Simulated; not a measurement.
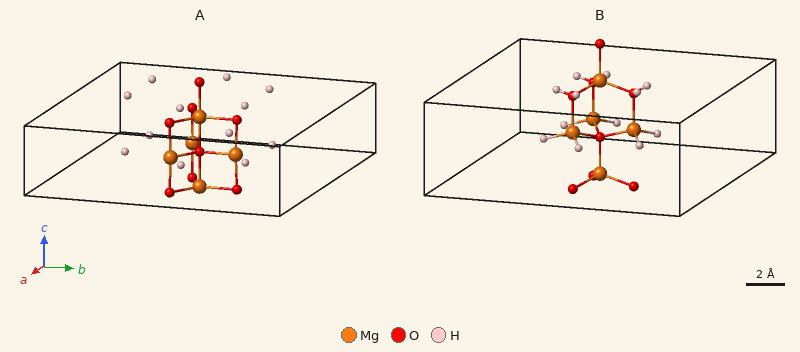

Two geometries of a wire of composition MgH$_{3}$O, drawn at one scale. One is the start of a relaxation, the other its converged end. Style: ball-and-stick. Shown: the cell of the calculation, with the vacuum cut short, slightly off an axis.

Method: DFT PBE, scalar-relativistic, plane waves, PAW. (plane-wave cutoff 420 eV; k-point mesh 1 × 1 × 7; occupations gaussian; smearing width 0.05 eV; no spin polarisation; cell relaxed at fixed a, b, alpha, beta, gamma; force threshold 0.02 eV/Å; at most 45 steps)

> Which one is relaxed?

Structure A is the relaxed one. Case: wire along [0 0 1], 8 atoms a period, capped with H. Over 32 accepted moves (35 points after the start) the energy falls by 7.951 eV per cell of the calculation. The largest force component goes from 2.2 to 0.014 eV/Å. The line search rejected the trial step at point 7 of the run, counted from 0. At 2 points the geometry stayed and the basis and grid were re-selected for the new cell (energy shift of 31.2 meV per cell of the calculation at most each time). The largest moves relative to the centre of the atoms, 1.77 Å, are those of H atoms. By element the largest moves are H 1.77 Å, Mg 0.72 Å, O 0.36 Å. Along the periodic axis the drawn cell goes c 5.118 → 3.826 Å (−25.3 %). Some distances before and after: H–O 0.970 → 2.687 Å, H–H 2.473 → 0.757 Å, Mg–O 3.111 → 1.913 Å, H–Mg 1.720 → 2.536 Å. New near contacts form, among them: H–H (2.47 → 0.76 Å), Mg–O (3.11 → 1.91 Å), Mg–O (3.11 → 1.92 Å). Near contacts open, among them: H–Mg (1.72 → 2.52 Å), H–Mg (1.72 → 2.53 Å), H–Mg (1.72 → 2.54 Å), H–O (0.97 → 2.67 Å). Bond angles that change, for instance: Mg–O–Mg 106.1° → 87.9°, O–Mg–O 106.1° → 90.0°, Mg–O–Mg 106.1° → 90.0°.

Time and hardware: a run of the PBE cell relaxation behind this (20 atoms in its input) took 5.1 min on 4 threads of Intel Xeon Platinum 8488C (Sapphire Rapids), with a peak memory of 1.6 GiB. The command was `dft run input.yaml --threads 4 --pin off --max-ram 11264MiB --backend cpu --events-out ev --progress --plain --runs-dir out`. The host was shared with other jobs. The program was a development build.
